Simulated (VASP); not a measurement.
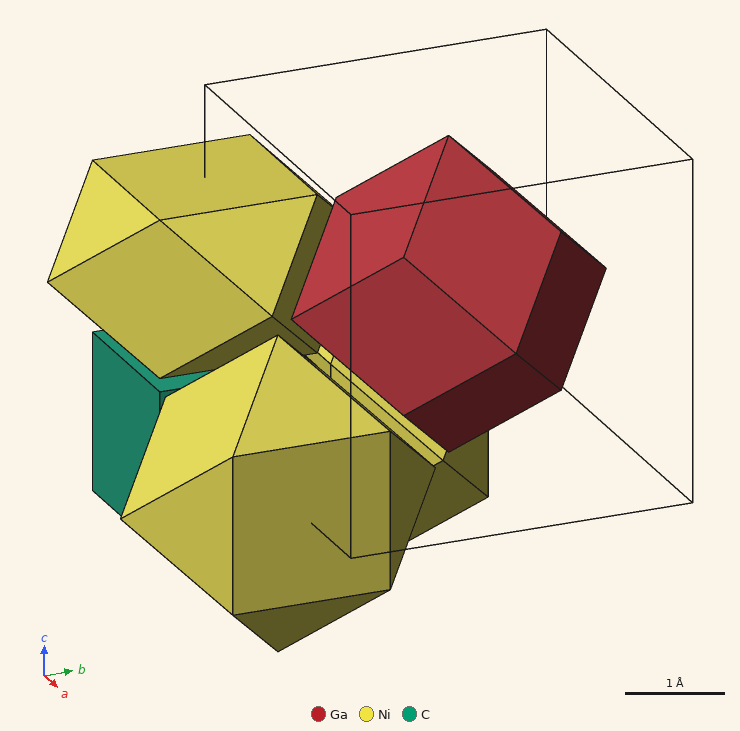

Computed Voronoi cells of the atoms in the unit cell of GaNi₃C (space group Pm-3m (No. 221), a = 3.776 Å, b = 3.776 Å, c = 3.776 Å, α = 90.00°, β = 90.00°, γ = 90.00°), coloured by the element inside, shrunk a little to part them. Origin: a cell listed in the Materials Project, as set up for an electronic-structure calculation.

```json
{"site": "Ga", "Wyckoff": "1b", "x": "0.5000", "y": "0.5000", "z": "0.5000"}
{"site": "Ni", "Wyckoff": "3d", "x": "0.0000", "y": "0.0000", "z": "0.5000"}
{"site": "C", "Wyckoff": "1a", "x": "0.0000", "y": "0.0000", "z": "0.0000"}
```

What share of the volume falls to each element, and how large are the cells?

Ga: 13.5 Å³ per atom, 25 % of the volume; Ni: 11.2 Å³ per atom, 62 % of the volume; C: 6.7 Å³ per atom, 12 % of the volume. The partition uses no radii, so it reflects positions alone and not ionic sizes.

What shape is the cell of Ni?

Topologically a cuboctahedron; index ⟨8,6,0,0⟩, 14 faces.

Run time: the PBE single point behind this (5 atoms in its input) took 77 s of wall time on one MPI rank of Intel Xeon Platinum 8488C (Sapphire Rapids). Launch command: `mpirun -np 1 vasp_std > vasp.out`. The host was shared with other jobs.
